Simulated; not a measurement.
A series of calculations on SnO

**1. Relaxation**

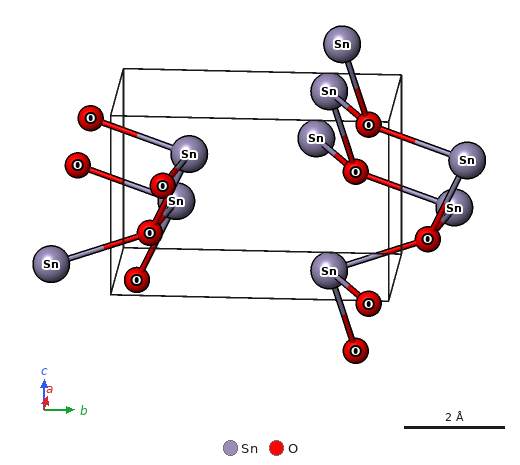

Starting structure of crystalline SnO (set up in Pmn2_1). Style: ball-and-stick. Shown: the cell of the calculation, from a free direction.

Case: volume × 0.94, shape and atoms relaxed.

These are results of an electronic-structure code, DFT PBEsol, scalar-relativistic, plane waves, PAW, not measurements.

Input file:
```yaml
crystal:
  lattice:
    - [3.2763315492, 0.0, 0.0]
    - [0.0, 5.611380805, 0.0]
    - [0.0, 0.0, 3.7662011294]
  atoms:
    - { symbol: Sn, position: [0.0, 0.2366244352, 0.5314144123] }
    - { symbol: Sn, position: [0.5, 0.7633755648, 0.0314144123] }
    - { symbol: O, position: [0.0, 0.8820102861, 0.7185865877] }
    - { symbol: O, position: [0.5, 0.1179897139, 0.2185865877] }
basis:
  ecutwfc: 420
kpoints:
  mp_grid: { grid: [8, 6, 8] }
hamiltonian:
  xc: pbesol
scf:
  occupations: { method: gaussian, width: 0.02 }
output:
  forces: true
  stress: true
  eigenvalues: true
relax:
  adjacent_minimum: "off"
  f_tol: 0.01
  max_steps: 30
  cell: { stress_tol: 0.1, fix: [volume] }
```

Launched with:
```bash
dft run input.yaml --threads 1 --pin off --max-ram 2560MiB --backend cpu --events-out ev --progress --plain --runs-dir out
```

**Predict the outcome.**

The largest moves relative to the cell, 0.026 Å, are those of Sn1, Sn2, O3 and O4. Sn1 goes along [0 1 2]. Largest moves by element: Sn 0.026 Å, O 0.026 Å. The drawn cell changes at constant volume: a 3.276 → 3.305 Å (+0.9 %), b 5.611 → 5.638 Å (+0.5 %), c 3.766 → 3.715 Å (−1.4 %). Near-neighbour distances that change, for instance: Sn1–O4 2.125 → 2.151 Å, Sn1–O3 2.111 → 2.134 Å. The space group stays Pmn2_1 (No. 31). After 5 accepted moves (6 points after the start) the energy has fallen by 4.3 meV per atom. Largest force component: 0.46 eV/Å at the start, 0.0034 eV/Å at the end. The pressure goes from 3.72 to 1.29 GPa. At 1 point the geometry stayed and the basis and grid were re-selected for the new cell (energy shift of 0.1 meV per atom at most each time).

The end point in the same view:

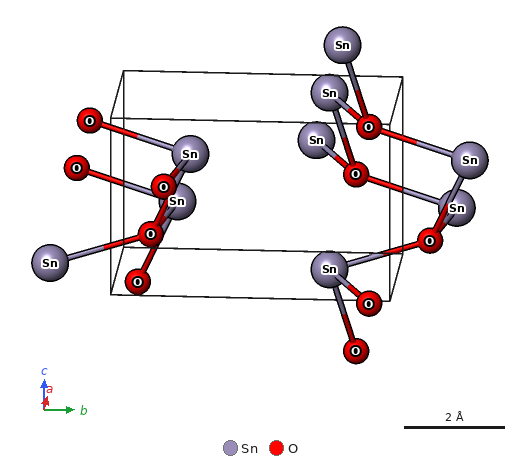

Limits of the set-up: without a dispersion correction the spacing of layers or molecules that only dispersion holds together is unreliable.

**2. Relaxation**

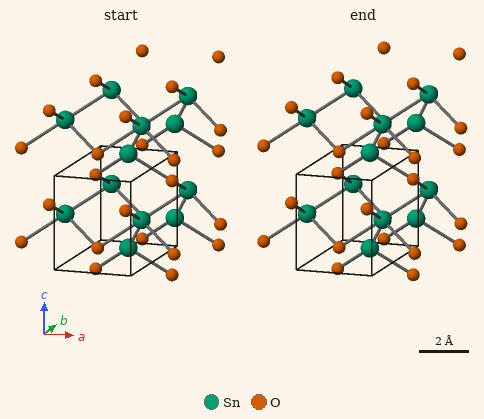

The structure of a crystal of SnO (set up in Pmn2_1) before (left) and after (right) a relaxation, at one scale.

A ball-and-stick model of the cell of the calculation, repeated 1 × 2 × 2 with one cell outlined, seen slightly off an axis.

Case: volume × 1.06, shape and atoms relaxed.

Theory: DFT PBEsol, scalar-relativistic, plane waves, PAW.

Input file:
```yaml
crystal:
  lattice:
    - [3.3549191253, 0.0, 0.0]
    - [0.0, 5.8128479636, 0.0]
    - [0.0, 0.0, 4.003760472]
  atoms:
    - { symbol: Sn, position: [0.0, 0.2305214686, 0.5217671741] }
    - { symbol: Sn, position: [0.5, 0.7694785314, 0.0217671741] }
    - { symbol: O, position: [0.0, 0.8889839705, 0.7282338259] }
    - { symbol: O, position: [0.5, 0.1110160295, 0.2282338259] }
basis:
  ecutwfc: 420
kpoints:
  mp_grid: { grid: [8, 6, 8] }
hamiltonian:
  xc: pbesol
scf:
  occupations: { method: gaussian, width: 0.02 }
output:
  forces: true
  stress: true
  eigenvalues: true
relax:
  adjacent_minimum: "off"
  f_tol: 0.01
  max_steps: 30
  cell: { stress_tol: 0.1, fix: [volume] }
```

Run as
```bash
dft run input.yaml --threads 1 --pin off --max-ram 2560MiB --backend cpu --events-out ev --progress --plain --runs-dir out
```

Q: What changed between the two?

A: Over 5 accepted moves (6 points after the start) the energy falls by 15.1 meV per cell of the calculation. Largest force component: 0.39 eV/Å at the start, 0.0079 eV/Å at the end. Pressure: −2.69 GPa at the start and −0.60 GPa at the end. At 1 point the geometry stayed and the basis and grid were re-selected for the new cell (energy shift of 0.5 meV per cell of the calculation at most each time). The largest moves relative to the cell, 0.030 Å, are those of O3 and O4. O4 goes along [0 −2 3]. By element the largest moves are O 0.030 Å, Sn 0.026 Å. The drawn cell changes at constant volume: a 3.355 → 3.319 Å (−1.1 %), b 5.813 → 5.784 Å (−0.5 %), c 4.004 → 4.068 Å (+1.6 %). Among the contacts that change: Sn1–O4 2.163 → 2.138 Å, Sn1–O3 2.151 → 2.128 Å. The space group stays Pmn2_1 (No. 31).

Limits of the set-up: without a dispersion correction the spacing of layers or molecules that only dispersion holds together is unreliable.

**3. A change**

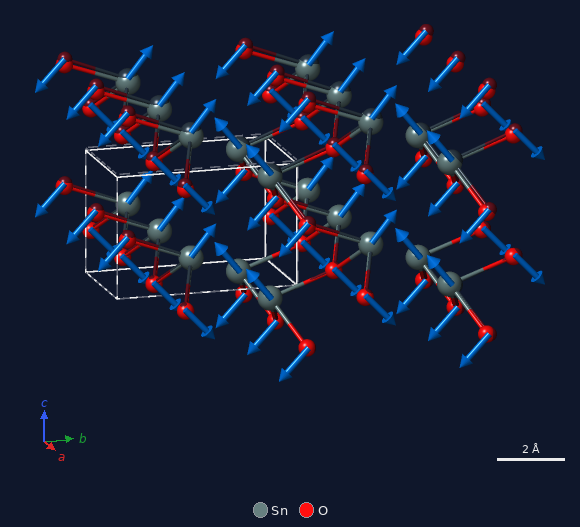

Crystalline SnO (set up in Pmn2_1), drawn pale, and a changed version of it, drawn solid. The blue arrows show how the atoms are displaced (without the part that the change of the cell carries along), magnified 50 times. The picture is a ball-and-stick view of the cell of the calculation, repeated 2 × 2 × 2 with one cell outlined, seen slightly off an axis.

The calculation used DFT PBEsol, scalar-relativistic, plane waves, PAW. Set-up: plane-wave cutoff 420 eV; k-point mesh 8 × 6 × 8; occupations gaussian; smearing width 0.02 eV; no spin polarisation.

Q: Describe the change and its computed effect.

A: The volume is changed by −3.0 %. The cell's shape and the atoms are relaxed at that volume. The energy changes by less than 1 meV per atom. The pressure goes from 0.0 to 0.5 GPa. Cell: a 3.316 → 3.311 Å (−0.1 %), b 5.705 → 5.670 Å (−0.6 %), c 3.894 → 3.806 Å (−2.3 %). Volume −3.0 %. The largest moves relative to the cell, 0.028 Å, are those of O atoms. Largest moves by element: O 0.028 Å, Sn 0.026 Å. The space group stays Pmn2_1 (No. 31).

Limits of the set-up: without a dispersion correction the spacing of layers or molecules that only dispersion holds together is unreliable.

Wall-clock times with 4 atoms in the input: PBEsol single point, 1.9 min; PBEsol fixed-volume relaxation (3 runs), 2 to 2.1 min each. They ran on one thread of Arm Neoverse V2. The times give a sense of scale, and aren't a controlled comparison. The hosts were shared, so the times are rough. The program was a development build.
